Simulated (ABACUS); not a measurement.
# GeSe: 7 runs along one coordinate

System: GeSe (2 atoms in the cell).
Method: Kohn-Sham DFT of a periodic cell, PBE, PseudoDojo NC SR 0.4.1 PBE standard, no spin polarisation (ABACUS 3.10.1).

The 7 runs differ only in the geometry, by an even scaling of the cell at fixed fractional positions. The structure derives from a Materials Project entry.

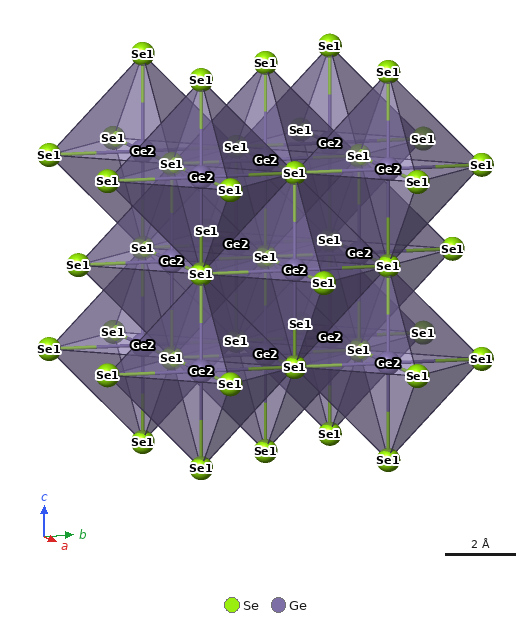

Figure 1. The structure of run 4 (polyhedral view of the cell 4 times as large as that of the calculation, set on its symmetry axes, seen slightly off an axis; polyhedra are completed across the faces of the cell; atoms are numbered from 1 in the order of the input).

**Input of run 4**
```
INPUT_PARAMETERS
suffix              GeSe
calculation         scf
basis_type          pw
pseudo_dir          ./
symmetry            1
dft_functional      pbe
ecutwfc             87
pseudo_rcut         10
nspin               1
nbands              19
ks_solver           dav
smearing_method     fd
smearing_sigma      0.00367493
scf_thr             1e-08
scf_nmax            100
mixing_type         broyden
mixing_beta         0.7
cal_force           1
cal_stress          1
kpar                4
```

**File STRU of run 4**
```
ATOMIC_SPECIES
Se 78.9710 Se.upf
Ge 72.6300 Ge.upf

LATTICE_CONSTANT
1.8897261246

LATTICE_VECTORS
0.0000000000 2.8084536552 2.8084536552
2.8084536552 0.0000000000 2.8084536552
2.8084536552 2.8084536552 0.0000000000

ATOMIC_POSITIONS
Direct

Se
0.0
1
0.5000000000 0.5000000000 0.5000000000 1 1 1

Ge
0.0
1
0.0000000000 0.0000000000 0.0000000000 1 1 1
```

**File KPT of run 4**
```
K_POINTS
0
Gamma
8 8 8 0 0 0
```

Command:
```bash
OMP_NUM_THREADS=1 mpirun -np 4 abacus > log
```

Run 3 differs from it as follows:
```diff
-0.0000000000 2.8084536552 2.8084536552
-2.8084536552 0.0000000000 2.8084536552
-2.8084536552 2.8084536552 0.0000000000
+0.0000000000 2.7896044050 2.7896044050
+2.7896044050 0.0000000000 2.7896044050
+2.7896044050 2.7896044050 0.0000000000
```

**Results, with one run withheld**

```tsv
run	volume per atom (Å³)	free energy per atom, from the lowest run given (meV)	pressure (GPa)	gap on the mesh (eV)
1	20.822	32.22	5.97	0.35
2	21.265	18.03	4.30	0.28
3	21.708	?	?	?
4	22.151	2.35	1.45	0.14
5	22.594	0.00	0.24	0.07
6	23.037	0.83	−0.85	0.01
7	23.481	4.52	−1.83	0.05
```

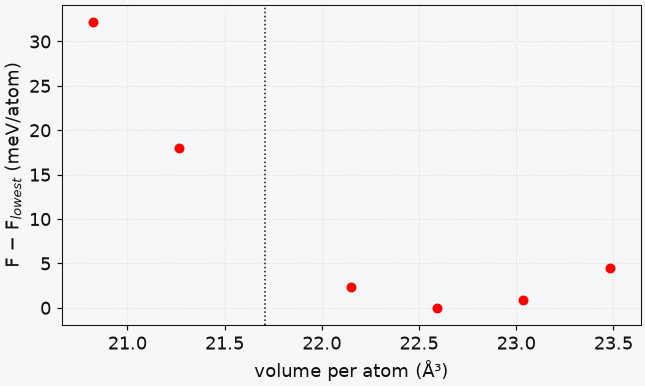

Figure 2. Free energy per atom of the runs given; the dotted line marks run 3.

What should run 3 give?

A cubic polynomial in V^(−2/3) (the Birch–Murnaghan form), fitted to the 6 runs given, misses them by under 0.01 meV per atom. With x = V^(−2/3) − 0.12663 Å⁻², it reads F = 1.9885 + 2209.4 x + 5.9309e+05 x² + 1.0963e+06 x³ (meV per atom). At run 3 it gives 8.22 meV per atom, and the run itself gives 8.22. The slope of the fit gives a pressure −dF/dV of 2.81 GPa there, and the run prints 2.80 GPa. The fit has its minimum at 22.693 Å³ per atom, where V d²F/dV² gives 57.3 GPa: the bulk modulus at this level, since symmetry fixes the shape and the positions. The gap on the mesh lies between 0.01 eV (run 6) and 0.35 eV (run 1); run 3 has 0.20 eV. These are gaps of this functional on this mesh, which can miss the band edges; they aren't the measured gap.

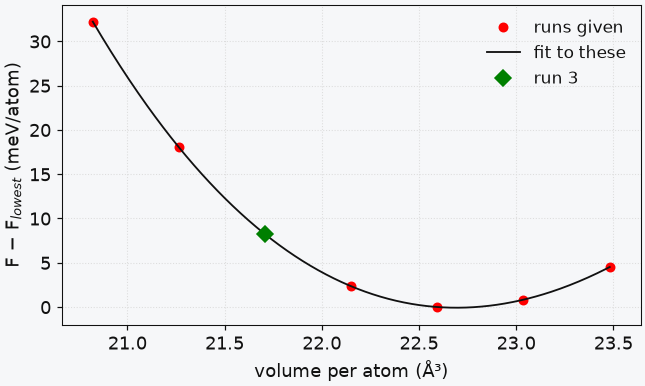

Figure 3. The fit and the withheld run.

**Some lines of the output (run 3)**
```
[...]
                          Volume (Bohr^3) = 292.991
                             Volume (A^3) = 43.4168
 E_Fermi        0.7989736593         10.8705943190
 E_Fermi        0.8035669038         10.9330886159
 E_Fermi        0.8027744270         10.9223064155
 E_Fermi        0.8038208371         10.9365435558
 E_Fermi        0.8040241115         10.9393092458
 E_Fermi        0.8040734984         10.9399811895
 E_KS(sigma->0) -421.1457046481      -5729.9812714397
 E_Fermi        0.8040680219         10.9399066770
 final etot is -5729.9815537 eV
 EFERMI = 10.939906677 eV
 TOTAL-PRESSURE: 28.004034 KBAR
 !FINAL_ETOT_IS -5729.9815537387366930 eV
```

Run times: 7 timed runs behind this (PBE equation of state; inputs of 2 atoms) took 6.5 to 9.6 s of wall time each (median 7.7 s), on 4 MPI ranks of Intel Xeon 6975P-C (Granite Rapids). The hosts were shared, so the times are rough.
